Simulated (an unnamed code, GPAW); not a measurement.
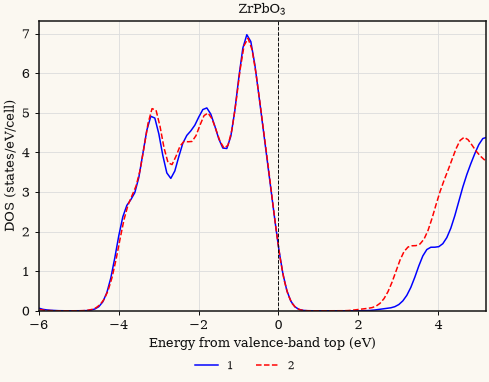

Total densities of states of cubic perovskite-type ZrPbO3, space group Pm-3m, 5 atoms in the cell (cubic a = 4.209 Å), by two methods on the same cell. The DOS curves are built from the levels of the k mesh with Gaussians 0.55 eV wide, which also blur the band edges; ripples of that width can come from the mesh. Each is counted from its own valence-band top.

### Which curve is which? The methods: PBEsol (unnamed-code LAPW), r2SCAN (GPAW).

1 is r2SCAN (GPAW); 2 is PBEsol (unnamed-code LAPW). r2SCAN (GPAW) gives a gap of 2.72 eV and PBEsol (unnamed-code LAPW) gives a gap of 2.19 eV.

Settings. r2SCAN (GPAW): GPAW PAW data sets (gpaw-data 1.2.1), no spin polarisation, no spin-orbit coupling, 6×6×6 k mesh, 800 eV cutoff, Fermi-Dirac smearing of 0.05 eV (GPAW). PBEsol (unnamed-code LAPW): all-electron LAPW, no spin polarisation, no spin-orbit coupling, 6×6×6 k mesh, Fermi-Dirac smearing of 0.05 eV (unnamed code).

Gaps are the smallest over all k points computed. The two runs differ in program as well. The cell is at −7 GPa in PBEsol (unnamed-code LAPW) and −6 GPa in r2SCAN (GPAW). Spin-orbit coupling is left out, which matters for Pb. ZrPbO3 is cubic only at high temperature; at room temperature it is distorted. r2SCAN (GPAW): the PAW data sets were made with another functional.

Wall time with 5 atoms in the input: PBEsol band structure in the unnamed code, 8.5 s on 4 threads of Intel Xeon Platinum 8488C (Sapphire Rapids). Time covers all that its run computed. The hosts were shared, so the times are rough. The unnamed code was a development build.
